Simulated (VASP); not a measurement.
## Geometry relaxation, with input and output: Ga$_{2}$O$_{3}$ (part 3 of 3)

Ga$_{2}$O$_{3}$ (10 atoms in the cell); Kohn-Sham DFT of a periodic cell, PBE, VASP PAW PBE potentials, gw (VASP 6.6.1); cutoff 680 eV, 9×9×5 k-mesh, fermi-dirac of 0.05 eV. The structure derives from an entry of the Crystallography Open Database. The run did not end well.

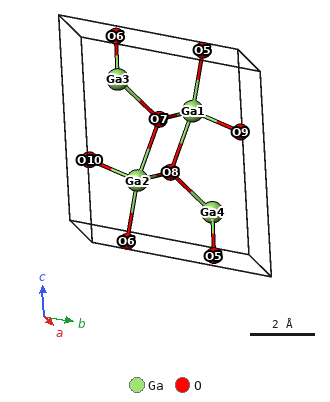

*The geometry at step 1 of the log (ball-and-stick view of the reduced cell, seen slightly off an axis; atoms are numbered from 1 in the order of the input).*

### Parts of OUTCAR, continued
```
 k-point     3 :       0.2222   -0.0000    0.0000
  band No.  band energies     occupation
      1     -14.9898      2.00000
      2     -14.1995      2.00000
      3     -14.1229      2.00000
      4     -13.9693      2.00000
      5     -13.6943      2.00000
      6     -13.6765      2.00000
      7      -9.6058      2.00000
      8      -9.5930      2.00000
      9      -9.5430      2.00000
     10      -9.5253      2.00000
     11      -9.5052      2.00000
     12      -9.4966      2.00000
     13      -9.4032      2.00000
     14      -9.3886      2.00000
     15      -9.3776      2.00000
     16      -9.3676      2.00000
     17      -9.3461      2.00000
     18      -9.2859      2.00000
     19      -9.2718      2.00000
     20      -9.2334      2.00000
     21      -9.2189      2.00000
     22      -9.1012      2.00000
     23      -9.0081      2.00000
     24      -8.9096      2.00000
     25      -8.8837      2.00000
     26      -8.6910      2.00000
     27      -3.3242      2.00000
     28      -2.5191      2.00000
     29      -2.2103      2.00000
     30      -1.1582      2.00000
     31      -0.1895      2.00000
     32       0.1730      2.00000
     33       0.2148      2.00000
     34       0.4550      2.00000
     35       0.7965      2.00000
     36       1.2541      2.00000
     37       1.3327      2.00000
     38       1.4426      2.00000
     39       1.8336      2.00000
     40       2.1725      2.00000
     41       2.3012      2.00000
     42       2.6459      2.00000
     43       2.8571      2.00000
     44       3.2883      2.00000
     45       7.3215      0.00000
     46       9.2269      0.00000
     47       9.8376      0.00000
     48      10.9043      0.00000
     49      11.4586      0.00000
     50      12.1311      0.00000
     51      12.6148      0.00000
     52      13.3304      0.00000

 k-point     4 :       0.3333   -0.0000    0.0000
  band No.  band energies     occupation
      1     -14.6562      2.00000
      2     -14.1439      2.00000
      3     -14.0409      2.00000
      4     -13.9256      2.00000
      5     -13.6848      2.00000
      6     -13.6771      2.00000
      7      -9.5689      2.00000
      8      -9.5394      2.00000
      9      -9.5142      2.00000
     10      -9.5062      2.00000
     11      -9.4801      2.00000
     12      -9.4344      2.00000
     13      -9.4246      2.00000
     14      -9.4034      2.00000
     15      -9.3792      2.00000
     16      -9.3529      2.00000
     17      -9.3432      2.00000
     18      -9.2597      2.00000
     19      -9.2498      2.00000
     20      -9.2360      2.00000
     21      -9.2133      2.00000
     22      -9.1298      2.00000
     23      -8.9045      2.00000
     24      -8.8038      2.00000
     25      -8.6800      2.00000
     26      -8.5752      2.00000
     27      -3.2133      2.00000
     28      -2.8171      2.00000
     29      -2.6564      2.00000
     30      -1.5287      2.00000
     31      -1.0703      2.00000
     32      -0.2182      2.00000
     33      -0.0758      2.00000
     34      -0.0193      2.00000
     35       0.6907      2.00000
     36       0.7810      2.00000
     37       1.0014      2.00000
     38       1.3984      2.00000
     39       2.0900      2.00000
     40       2.1604      2.00000
     41       2.3043      2.00000
     42       2.6078      2.00000
     43       2.7386      2.00000
     44       3.2580      2.00000
     45       8.6163      0.00000
     46       9.1088      0.00000
     47       9.6724      0.00000
     48      10.6657      0.00000
     49      11.9486      0.00000
     50      12.2310      0.00000
     51      12.4583      0.00000
     52      13.0650      0.00000

 k-point     5 :       0.4444   -0.0000    0.0000
  band No.  band energies     occupation
      1     -14.3420      2.00000
      2     -14.1176      2.00000
      3     -14.0432      2.00000
      4     -13.9237      2.00000
      5     -13.6784      2.00000
      6     -13.6702      2.00000
      7      -9.5438      2.00000
      8      -9.5347      2.00000
      9      -9.5151      2.00000
     10      -9.4934      2.00000
     11      -9.4600      2.00000
     12      -9.4252      2.00000
     13      -9.4075      2.00000
     14      -9.3912      2.00000
     15      -9.3731      2.00000
     16      -9.3610      2.00000
     17      -9.2809      2.00000
     18      -9.2393      2.00000
     19      -9.2242      2.00000
     20      -9.2057      2.00000
     21      -9.2015      2.00000
     22      -9.1601      2.00000
     23      -8.8830      2.00000
     24      -8.7716      2.00000
     25      -8.5188      2.00000
     26      -8.4799      2.00000
     27      -3.2989      2.00000
     28      -3.0245      2.00000
     29      -2.7875      2.00000
     30      -2.0261      2.00000
     31      -1.4967      2.00000
     32      -0.6155      2.00000
     33      -0.1618      2.00000
     34       0.0477      2.00000
     35       0.2907      2.00000
     36       0.4383      2.00000
     37       1.2132      2.00000
     38       1.4020      2.00000
     39       1.9625      2.00000
     40       2.0439      2.00000
     41       2.5110      2.00000
     42       2.6228      2.00000
     43       2.8192      2.00000
     44       3.2272      2.00000
     45       8.7296      0.00000
     46       9.4317      0.00000
     47       9.8299      0.00000
     48      10.4410      0.00000
     49      11.2642      0.00000
     50      11.7560      0.00000
     51      12.8625      0.00000
     52      13.2797      0.00000

 [... the levels of 18 k-points are left out ...]

 k-point    24 :       0.4444    0.4444    0.0000
  band No.  band energies     occupation
      1     -15.0337      2.00000
      2     -14.7966      2.00000
      3     -14.2165      2.00000
      4     -13.8931      2.00000
      5     -13.6881      2.00000
      6     -13.6768      2.00000
      7      -9.6624      2.00000
      8      -9.6352      2.00000
      9      -9.6245      2.00000
     10      -9.5845      2.00000
     11      -9.4796      2.00000
     12      -9.4763      2.00000
     13      -9.4636      2.00000
     14      -9.4481      2.00000
     15      -9.4187      2.00000
     16      -9.3836      2.00000
     17      -9.3220      2.00000
     18      -9.2883      2.00000
     19      -9.2873      2.00000
     20      -9.2794      2.00000
     21      -9.2213      2.00000
     22      -9.1929      2.00000
     23      -9.1748      2.00000
     24      -9.1103      2.00000
     25      -9.0208      2.00000
     26      -8.3815      2.00000
     27      -3.5036      2.00000
     28      -2.7434      2.00000
     29      -1.3156      2.00000
     30      -0.5715      2.00000
     31       0.2846      2.00000
     32       0.5987      2.00000
     33       0.8274      2.00000
     34       1.0122      2.00000
     35       1.3850      2.00000
     36       1.4037      2.00000
     37       1.7435      2.00000
     38       1.9446      2.00000
     39       2.0775      2.00000
     40       2.3135      2.00000
     41       2.6108      2.00000
     42       2.6213      2.00000
     43       2.8997      2.00000
     44       3.1878      2.00000
     45       7.3037      0.00000
     46       7.9085      0.00000
     47       8.9653      0.00000
     48       9.4576      0.00000
     49      11.0082      0.00000
     50      11.3127      0.00000
     51      12.2039      0.00000
     52      12.6054      0.00000

 [... further k-points ...]

------------------------ aborting loop because EDIFF is reached ----------------------------------------

  FORCE on cell =-STRESS in cart. coord.  units (eV):
  Direction    XX          YY          ZZ          XY          YZ          ZX
  --------------------------------------------------------------------------------------
  -------------------------------------------------------------------------------------
  Total        0.3078560     -0.3525372      0.1078892      0.0000000      0.0000000     -0.0398643
  in kB        4.5093094     -5.1637747      1.5803030      0.0000000      0.0000000     -0.5839102
  external PRESSURE =       0.3086126 kB  Pullay stress =       0.0000000 kB

 VOLUME and BASIS-vectors are now :
 -----------------------------------------------------------------------------
  energy-cutoff  :      680.00
  volume of cell :      109.38
      direct lattice vectors                 reciprocal lattice vectors
     6.199984525 -1.544016332  0.001635234     0.080640130 -0.323830772  0.019840863
     6.199984525  1.544016332  0.001635234     0.080640130  0.323830772  0.019840863
    -1.405584185  0.000000000  5.712780269    -0.000046165  0.000000000  0.175034758

 POSITION                                       TOTAL-FORCE (eV/Angst)
 -----------------------------------------------------------------------------------
      3.26914      0.00000      3.91839         0.004747      0.000000      0.067835
      7.72525      0.00000      1.79766        -0.004747      0.000000     -0.067835
     10.98626      0.00000      1.17471         0.127064      0.000000     -0.034652
      0.00812      0.00000      4.54134        -0.127064      0.000000      0.034652
      5.20167      0.00000      4.24715         0.139461      0.000000      0.063279
      5.79272      0.00000      1.46890        -0.139461      0.000000     -0.063279
      9.63778      0.00000      2.49932        -0.039717      0.000000     -0.014470
      1.35660      0.00000      3.21673         0.039717      0.000000      0.014470
      9.10341      0.00000      5.09063         0.030196      0.000000      0.015600
      1.89098      0.00000      0.62542        -0.030196      0.000000     -0.015600
 -----------------------------------------------------------------------------------
    total drift:                                0.000000      0.000000     -0.000000

  FREE ENERGIE OF THE ION-ELECTRON SYSTEM (eV)
  ---------------------------------------------------
  free  energy   TOTEN  =       -59.7655114469 eV

  energy  without entropy=      -59.7655114467  energy(sigma->0) =      -59.76551145
```

### CONTCAR
```
Ga2O3
   1.00000000000000
     6.1999845252369221   -1.5440163317606699    0.0016352342163230
     6.1999845252369221    1.5440163317606699    0.0016352342163230
    -1.4055841846380674    0.0000000000000000    5.7127802692580447
  Ga              O
     4     6
Direct
     0.3413679771210063    0.3413679771210063    0.6857033906791630
     0.6586320228789936    0.6586320228789936    0.3142966093208371
     0.9092407623830613    0.9092407623830613    0.2051072097111074
     0.0907592376169386    0.0907592376169386    0.7948927902888926
     0.5037305351452326    0.5037305351452326    0.7431594801697773
     0.4962694648547674    0.4962694648547674    0.2568405198302227
     0.8267805643234457    0.8267805643234457    0.4370236412894413
     0.1732194356765543    0.1732194356765543    0.5629763587105587
     0.8351023623275269    0.8351023623275269    0.8906173643922388
     0.1648976376724731    0.1648976376724731    0.1093826356077612

  0.00000000E+00  0.00000000E+00  0.00000000E+00
  0.00000000E+00  0.00000000E+00  0.00000000E+00
  0.00000000E+00  0.00000000E+00  0.00000000E+00
  0.00000000E+00  0.00000000E+00  0.00000000E+00
  0.00000000E+00  0.00000000E+00  0.00000000E+00
  0.00000000E+00  0.00000000E+00  0.00000000E+00
  0.00000000E+00  0.00000000E+00  0.00000000E+00
  0.00000000E+00  0.00000000E+00  0.00000000E+00
  0.00000000E+00  0.00000000E+00  0.00000000E+00
  0.00000000E+00  0.00000000E+00  0.00000000E+00
```

### Trajectory as extended XYZ (Å, eV, eV/Å), 3 frames, from step=0 to step=2
```
10
Lattice="6.1070 -1.5186 0.0000 6.1070 1.5186 0.0000 -1.3860 0.0000 5.6300" Properties=species:S:1:pos:R:3:forces:R:3 step=0 energy=-59.62044
Ga    3.2184    0.0000    3.8621    0.0285   0.0000  -0.0612
Ga    7.6096    0.0000    1.7679   -0.0285   0.0000   0.0612
Ga   10.8240    0.0000    1.1564   -0.1083   0.0000  -0.0647
Ga    0.0041    0.0000    4.4736    0.1083   0.0000   0.0647
O     5.1267    0.0000    4.1853   -0.1640   0.0000  -0.0531
O     5.7013    0.0000    1.4447    0.1640   0.0000   0.0531
O     9.4919    0.0000    2.4592    0.0264   0.0000   0.0494
O     1.3361    0.0000    3.1708   -0.0264   0.0000  -0.0494
O     8.9710    0.0000    5.0118   -0.2133   0.0000   0.0924
O     1.8570    0.0000    0.6182    0.2133   0.0000  -0.0924
10
Lattice="6.2878 -1.5681 0.0032 6.2878 1.5681 0.0032 -1.4241 0.0000 5.7910" Properties=species:S:1:pos:R:3:forces:R:3 step=1 energy=-59.64615
Ga    3.3171    0.0000    3.9716   -0.0035   0.0000   0.1680
Ga    7.8344    0.0000    1.8257    0.0035   0.0000  -0.1680
Ga   11.1396    0.0000    1.1920    0.3029   0.0000  -0.0185
Ga    0.0119    0.0000    4.6053   -0.3029   0.0000   0.0185
O     5.2725    0.0000    4.3056    0.3653   0.0000   0.1517
O     5.8790    0.0000    1.4918   -0.3653   0.0000  -0.1517
O     9.7755    0.0000    2.5372   -0.0913   0.0000  -0.0695
O     1.3760    0.0000    3.2601    0.0913   0.0000   0.0695
O     9.2286    0.0000    5.1650    0.2256   0.0000  -0.0286
O     1.9229    0.0000    0.6323   -0.2256   0.0000   0.0286
10
Lattice="6.2000 -1.5440 0.0016 6.2000 1.5440 0.0016 -1.4056 0.0000 5.7128" Properties=species:S:1:pos:R:3:forces:R:3 step=2 energy=-59.76551
Ga    3.2691    0.0000    3.9184    0.0047   0.0000   0.0678
Ga    7.7252    0.0000    1.7977   -0.0047   0.0000  -0.0678
Ga   10.9863    0.0000    1.1747    0.1271   0.0000  -0.0347
Ga    0.0081    0.0000    4.5413   -0.1271   0.0000   0.0347
O     5.2017    0.0000    4.2472    0.1395   0.0000   0.0633
O     5.7927    0.0000    1.4689   -0.1395   0.0000  -0.0633
O     9.6378    0.0000    2.4993   -0.0397   0.0000  -0.0145
O     1.3566    0.0000    3.2167    0.0397   0.0000   0.0145
O     9.1034    0.0000    5.0906    0.0302   0.0000   0.0156
O     1.8910    0.0000    0.6254   -0.0302   0.0000  -0.0156
```

The run was set up as follows.

### INCAR
```
SYSTEM = Ga2O3
PREC = Accurate
ENCUT = 680
EDIFF = 1E-7
ISMEAR = -1
SIGMA = 0.05
LREAL = .FALSE.
LASPH = .TRUE.
NELM = 80
ALGO = Normal
ISIF = 3
LWAVE = .FALSE.
LCHARG = .FALSE.
GGA = PE
IBRION = 2
NSW = 60
EDIFFG = -0.01
```

### KPOINTS
```
regular mesh
0
G
  9 9 5
  0 0 0
```

### POSCAR
```
Ga2O3
1.0
    6.1070000000     -1.5185500000      0.0000000000
    6.1070000000      1.5185500000      0.0000000000
   -1.3859888959      0.0000000000      5.6300087380
Ga O
4 6
Direct
    0.3413400000      0.3413400000      0.6859800000
    0.6586600000      0.6586600000      0.3140200000
    0.9095000000      0.9095000000      0.2054000000
    0.0905000000      0.0905000000      0.7946000000
    0.5041000000      0.5041000000      0.7434000000
    0.4959000000      0.4959000000      0.2566000000
    0.8267000000      0.8267000000      0.4368000000
    0.1733000000      0.1733000000      0.5632000000
    0.8355000000      0.8355000000      0.8902000000
    0.1645000000      0.1645000000      0.1098000000
```

Command:
```bash
cat potpaw_PBE.64/Ga_d_GW/POTCAR potpaw_PBE.64/O_GW/POTCAR > POTCAR
mpirun -np 1 vasp_std > vasp.out
```

### Outcome

- outcome: stopped at the time limit
- space group (tolerance 0.01 Å): C2/m (12)
- final volume: 109.38 Å³
- final cell: a = 6.389 Å, b = 6.389 Å, c = 5.883 Å, α = 103.39°, β = 103.39°, γ = 27.97°
- hardware: 1 thread of Intel Xeon (Sapphire Rapids), 64 GiB of memory available, shared host

The run was cut off by its time limit, so the output is incomplete.
